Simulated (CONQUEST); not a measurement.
**ZnCu: density-of-states run**

The run: density-of-states run of ZnCu (Pm-3m, 2 atoms in the cell). Method and program: Kohn-Sham DFT of a periodic cell, PBE, PseudoDojo NC PBE, no spin polarisation (CONQUEST 1.3).

The structure derives from an entry of the Crystallography Open Database.

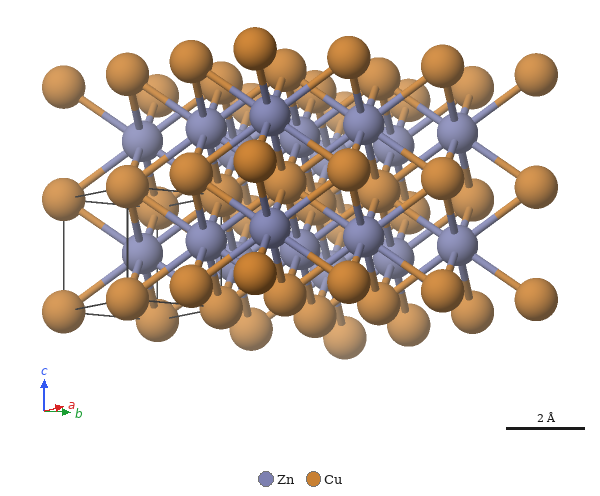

**Figure 1.** The structure (ball-and-stick view of the cell of the calculation, repeated 3 × 3 × 2, seen at an oblique angle).

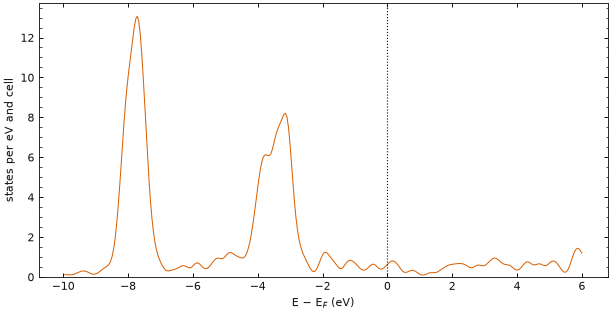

**Figure 2.** Density of states from the levels on the mesh of the run, whose fine structure reflects that mesh, with energies from the Fermi level of the run. At the top of the window the curve may fall because the computed bands end.

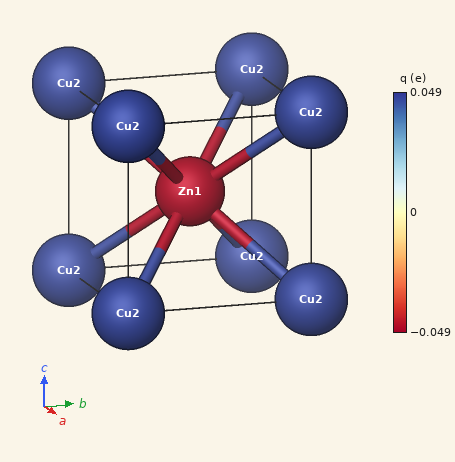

**Figure 3.** Mulliken charges, as the colour of each atom (ball-and-stick view of the cell of the calculation, seen slightly off an axis; atoms are numbered from 1 in the order of the input). By element: Zn −0.05 and Cu +0.05 e.

The input and output of the run follow.

## Input
```
IO.Title ZnCu
IO.Coordinates coords.dat
IO.FractionalAtomicCoords F
IO.Iprint 2
IO.Iprint_init 1
General.NumberOfSpecies 2
General.PseudopotentialType hamann
General.DistanceUnits A
AtomMove.TypeOfRun static
AtomMove.FullStress T
Grid.GridCutoff 150
DM.SolutionMethod diagon
Diag.MPMesh T
Diag.GammaCentred T
Diag.MPMeshX 9
Diag.MPMeshY 9
Diag.MPMeshZ 9
Diag.kT 0.00183747
minE.SCTolerance 1e-6
SC.MaxIters 100
IO.AtomChargeOutput T
General.NeutralAtomProjector T
IO.writeDOS T
IO.write_proj_DOS T
IO.DumpChargeDensity T
IO.DumpTotPot T
%block ChemicalSpeciesLabel
1 65.390 Zn
2 63.550 Cu
%endblock
```

Launched with:
```bash
Conquest, then PostProcessCQ with the Process lines added to Conquest_input
```

## Output
```
Simulation cell dimensions:     2.9450 A  x     2.9450 A  x     2.9450 A

      Atomic coordinates (A )
         Atom         X         Y         Z  Species
            1    2.7826    2.7826    2.7826        1
            2    0.0000    0.0000    0.0000        2

         Monkhorst-Pack mesh:   9 x   9 x   9 gamma-centred
        This calculation includes non-local pseudopotentials,
         with a maximum core radius of      7.11619042

    Job title: ZnCu
    Job to be run: static calculation

    Ground state search:
      Support functions represented with PAO basis
      1:1 PAO to SF mapping
      Non-spin-polarised electrons
      Solving for the K matrix using diagonalisation
      Using Fermi-Dirac smearing

    Integration grid size:     32 x   32 x   32

    Integration grid spacing:  0.092 A  x 0.092 A  x 0.092 A

    Number of species:  2
    --------------------------------------------------------
    |   #  mass (au)  Charge (e)  SF Rad (A )  NSF  Label  |
    --------------------------------------------------------
    |   1     65.390      20.000        3.405   19  Zn     |
    |   2     63.550      19.000        3.865   19  Cu     |
    --------------------------------------------------------
          SCF tolerance:                 0.00000100
          SCF iterations:               100

    The functional used will be GGA PBE96

           radial cut-off to be used is taken to be max PAO cut-off radius for this species:    6.252882

           greatest ang. mom. for making density from PAOs:  2

           radial cut-off to be used is taken to be max PAO cut-off radius for this species:    7.116190

           greatest ang. mom. for making density from PAOs:  2
    Minimum blocs/proc is      512. Maximum blocs/proc is      512
    set_atom_dens: In set_atomic_density, electrons :      39.000000000000
 matrix_size & matrix_size_padH =           38          38

    Screened ion int: energy:    -344.069948927803 Ha

    new_SC_potl: Starting.  Tolerance:  0.10000E-05

    PulayMixSC: Starting Pulay mixing, A_up =  0.500 A_dn =  0.500
    PulayMixSC: Spin non-polarised calculation.
          Harris-Foulkes Energy            :      -398.676104130854640 Ha
          GroundState Energy (E-(1/2)TS)   :      -398.676225234996707 Ha
          Free Energy (E-TS)               :      -398.676346339138775 Ha
          DFT Total Energy                 :      -398.536562266385772 Ha
          Total number of electrons        :        38.999999999999233
    PulayMixSC: Pulay iteration     1 residual:              0.53183E-02
          Harris-Foulkes Energy            :      -398.658519745495880 Ha
          GroundState Energy (E-(1/2)TS)   :      -398.658616035406055 Ha
          Free Energy (E-TS)               :      -398.658712325316230 Ha
          DFT Total Energy                 :      -398.585599672177295 Ha
          Total number of electrons        :        39.000007815966967
    PulayMixSC: Pulay iteration     2 residual:              0.32816E-02
          Harris-Foulkes Energy            :      -398.634713713476401 Ha
          GroundState Energy (E-(1/2)TS)   :      -398.634804076463467 Ha
          Free Energy (E-TS)               :      -398.634894439450534 Ha
          DFT Total Energy                 :      -398.634614050949153 Ha
          Total number of electrons        :        39.000010881342561
    PulayMixSC: Pulay iteration     3 residual:              0.41817E-03
          Harris-Foulkes Energy            :      -398.634651032074999 Ha
          GroundState Energy (E-(1/2)TS)   :      -398.634741137499645 Ha
          Free Energy (E-TS)               :      -398.634831242924292 Ha
          DFT Total Energy                 :      -398.634632149495360 Ha
          Total number of electrons        :        39.000012832151079
    PulayMixSC: Pulay iteration     4 residual:              0.20764E-03
          Harris-Foulkes Energy            :      -398.634635073232403 Ha
          GroundState Energy (E-(1/2)TS)   :      -398.634725117089715 Ha
          Free Energy (E-TS)               :      -398.634815160947028 Ha
          DFT Total Energy                 :      -398.634633094317280 Ha
          Total number of electrons        :        39.000015202941235
    PulayMixSC: Pulay iteration     5 residual:              0.16815E-04
          Harris-Foulkes Energy            :      -398.634634525701415 Ha
          GroundState Energy (E-(1/2)TS)   :      -398.634724567584385 Ha
          Free Energy (E-TS)               :      -398.634814609467355 Ha
          DFT Total Energy                 :      -398.634633158736278 Ha
          Total number of electrons        :        39.000016569881510
    PulayMixSC: Pulay iteration     6 residual:              0.15489E-04
          Harris-Foulkes Energy            :      -398.634634305454028 Ha
          GroundState Energy (E-(1/2)TS)   :      -398.634724353616321 Ha
          Free Energy (E-TS)               :      -398.634814401778613 Ha
          DFT Total Energy                 :      -398.634634210776028 Ha
          Total number of electrons        :        39.000015287978094
    PulayMixSC: Pulay iteration     7 residual:              0.39606E-05
          Harris-Foulkes Energy            :      -398.634634133273664 Ha
          GroundState Energy (E-(1/2)TS)   :      -398.634724180149476 Ha
          Free Energy (E-TS)               :      -398.634814227025288 Ha
          DFT Total Energy                 :      -398.634634133262807 Ha
          Total number of electrons        :        39.000015434007267
    PulayMixSC: Pulay iteration     8 residual:              0.87572E-07
    PulayMixSC: Reached SCF tolerance of  0.87572E-07 after      8 iterations
      | Number of electrons      =        39.000015
      |* band energy as 2Tr[K.H] =       -61.141812777496426 Ha
      |  screened ion-ion energy =      -344.069948927802557 Ha
      |  Ha correction           =         2.935842423561760 Ha
      |  XC correction           =         3.641284697210959 Ha
      | GS Energy as E-(1/2)TS   =      -398.634724180149476 Ha
      | Free Energy as E-TS      =      -398.634814227025288 Ha
      |* Harris-Foulkes energy   =      -398.634634133273664 Ha
      |* DFT total energy        =      -398.634634133262807 Ha
      |  estimated accuracy      =        -0.000000000010857 Ha
    get_E_and_F: Change in energy during last step of electronic optimisation:  0.17218E-06

    BIBLIOGRAPHY: Please consider citing the following references in the conquest.bib file

    CONQUEST:         Bowler2002pt, Miyazaki2004, Nakata2020
    Basis:            Bowler2019
    DM:               Bowler:2006xr
    Pseudopotentials: Hamann2013, Bowler2019
    XC functional:    Perdew1996
```

## File coords.dat
```
    2.9450000000     0.0000000000     0.0000000000
    0.0000000000     2.9450000000     0.0000000000
    0.0000000000     0.0000000000     2.9450000000
2
  1.4725000000   1.4725000000   1.4725000000 1 T T T
  0.0000000000   0.0000000000   0.0000000000 2 T T T
```

## Results in brief

```tsv
quantity	value
outcome	converged
space group (tolerance 0.01 Å)	Pm-3m (221)
electrons treated	39
free energy	−10847.4059 eV
Fermi energy of the self-consistent step	−3.724 eV
gap on the k-point mesh	none (metallic)
hardware	1 thread of Intel Xeon (Sapphire Rapids), 16 GiB of memory available, shared host
wall time	1.9 min
peak memory	0.41 GiB
```

## Remarks

Settings chosen away from the usual ones: General.NeutralAtomProjector set to T. Points of doubt noted for this run: output prints bohr positions as angstrom.
